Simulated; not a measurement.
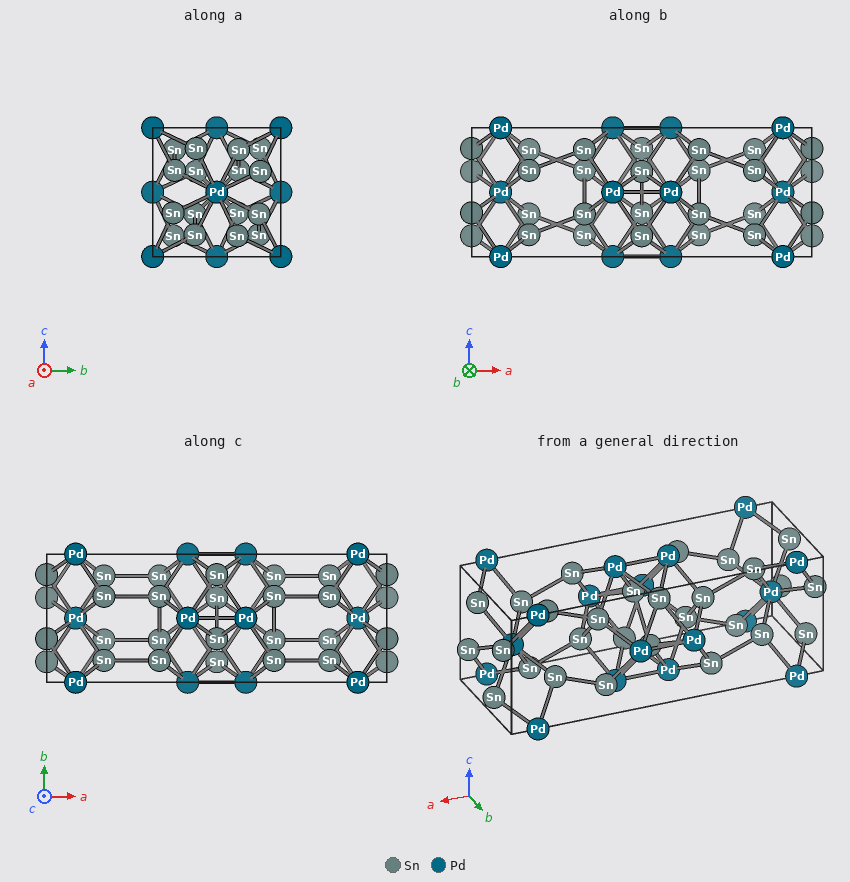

Shown here is a ball-and-stick view of the crystal, taken along the a axis, along the b axis, along the c axis and from a general direction. The frame is the conventional unit cell; atoms at its boundary are shown with their periodic copies.

The cell measures a = 17.20 Å, b = 6.48 Å, c = 6.51 Å, α = 90.00°, β = 90.00°, γ = 90.00°.

The bonds drawn are Pd–Pd up to 3.20 Å, Pd–Sn up to 3.13 Å, Sn–Sn up to 3.20 Å (cut-off distances).

The composition is Sn₃Pd.

### State the lattice type.

Base-centred orthorhombic.

### Does the bonding give isolated units, chains, sheets or a framework?

The bonds build a three-dimensional framework.

The geometry is that of a structure as deposited in the Crystallography Open Database, scaled to 101.0 % of the listed volume, without relaxation. It was the input of a calculation with the program.

The run behind this (16 atoms in its input) took 7.5 min on one thread of Arm Neoverse V2. The host was shared, so the time is rough. The program was a development build.
